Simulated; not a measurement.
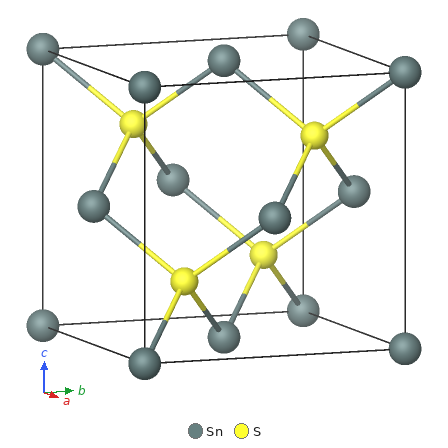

System: SnS, space group F-43m (No. 216). The picture shows the conventional cell.

Structure:
```xyz
2
Lattice="0.0000 3.2651 3.2651 3.2651 0.0000 3.2651 3.2651 3.2651 0.0000" Properties=species:S:1:pos:R:3 pbc="T T T"
Sn    0.0000    0.0000    0.0000
S     1.6326    1.6326    1.6326
```

Calculation: plane-wave DFT, no spin polarisation; energies at scaled volumes of the given cell, shape and fractions fixed, counted from the fit's minimum, third-order Birch-Murnaghan fit. Level: PBE0.

k mesh 4×4×4; occupations Fermi–Dirac; smearing width 0.05 eV; potentials built-in PAW; wave cutoff 420 eV; density cutoff 1680 eV.

What does the calculation give for the energy and pressure against volume? The volume takes the values 32.72, 33.42, 34.11, 34.81, 35.51, 36.20, 36.90 Å³/atom.

A third-order Birch–Murnaghan fit gives V0 = 34.14 Å³/atom, B0 = 38.4 GPa and B′ = 3.9. The energy is 7.55 meV/atom at volume 32.72 Å³/atom and 23.58 meV/atom at 36.90 Å³/atom; the lowest computed point is at volume 34.11 Å³/atom (0.00 meV/atom). The pressure falls from 1.76 GPa at volume 32.72 Å³/atom to −2.58 GPa at 36.90 Å³/atom, and changes sign near 34.14 Å³/atom.

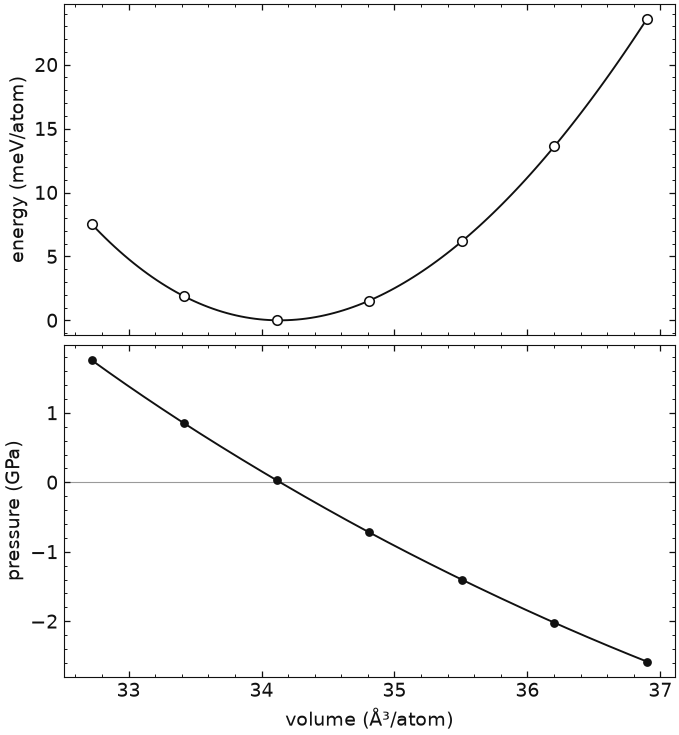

Timing: the PBE0 equation of state behind this (2 atoms in its input) took 75 s (wall time) on 2 threads of Arm Neoverse V2. The host was shared, and the program was a development build.
